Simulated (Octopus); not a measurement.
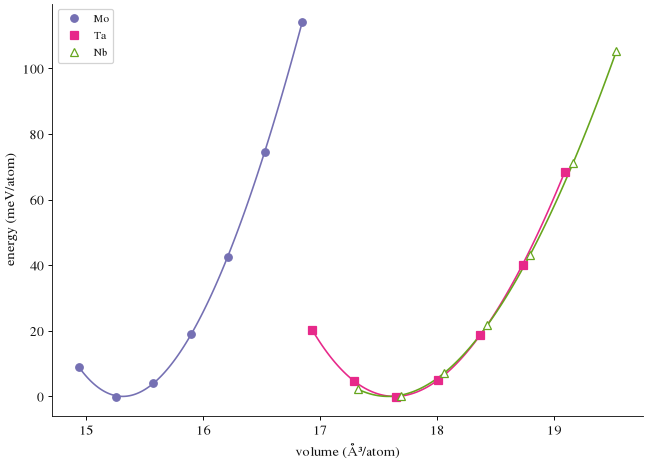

Computed with Octopus 16.4: DFT on a real-space grid with pseudopotentials, no spin polarisation; energies at scaled volumes of the given cell, shape and fractions fixed, counted from the fit's minimum, third-order Birch-Murnaghan fit. Level: PBEsol.

occupations Fermi–Dirac; smearing width 0.05 eV; potentials pseudodojo_pbesol.

Caption: Energy against volume, with one curve for each element, for Mo, Nb and Ta (all in space group Im-3m (No. 229)).

Settings that differ: Mo: k mesh 12×12×12; Ta: k mesh 11×11×11; Nb: k mesh 11×11×11.

The fitted equilibrium volumes, smallest first, are Mo 15.311, Nb 17.581, Ta 17.636 Å³/atom. The fitted bulk moduli, smallest first, are Nb 182.2, Ta 213.2, Mo 295.1 GPa.

Run times: 24 timed runs behind this (PBEsol equation of state) took 2.4 to 41 min of wall time each (median 3.5 min), on one thread of various Arm Neoverse and Intel Xeon processors. The hosts were shared, so the times are rough.
